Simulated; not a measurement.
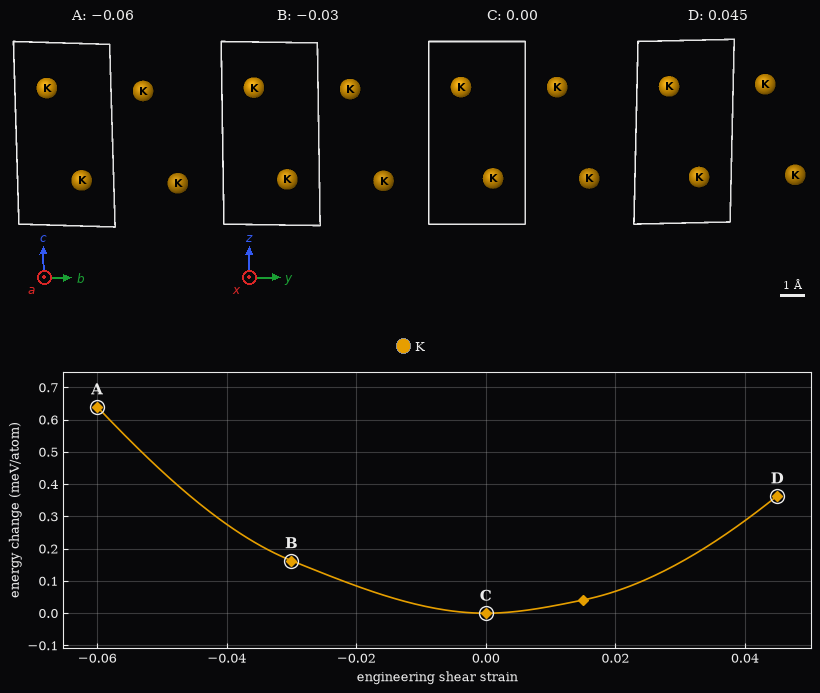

Energy scan for crystalline K (P6_3/mmc), in which the cell is strained in shear in the yz plane, with the atoms kept at their fractional coordinates. x, y and z are the Cartesian axes of the input. The lettered frames are marked on the plot. The picture is a ball-and-stick view of the cell of the calculation, repeated 1 × 2 × 1 with one cell outlined, seen along the a axis.

All numbers below come from DFT LDA, scalar-relativistic, plane waves, PAW. Settings: plane-wave cutoff 420 eV; k-point mesh 12 × 12 × 6; occupations gaussian; smearing width 0.15 eV; no spin polarisation. Energies (free energies at the smearing named) are counted from the cell as listed in its source, which wasn't relaxed.

Describe the profile.

Answer. Of the computed points the lowest is at the strain 0.00, 0.00 meV/atom. The end points stand at 0.64 meV/atom (−0.06) and 0.36 meV/atom (0.045). The distortion takes the space group from P6_3/mmc to C2/m. At the strain −0.06 the cell of the drawing goes b 4.762 → 4.764 Å, c 7.830 → 7.833 Å, α 90.0° → 93.0°.

The computed points:

| engineering shear strain | energy change (meV/atom) |
| --- | --- |
| −0.060 | 0.64 |
| −0.030 | 0.16 |
| 0.000 | 0.00 |
| 0.015 | 0.04 |
| 0.045 | 0.36 |

Cost: 5 of the runs behind this (LDA single point; inputs of 2 atoms) needed 7.9 to 25 s of wall time each (median 25 s), on one thread (processor not recorded). The program was a development build.
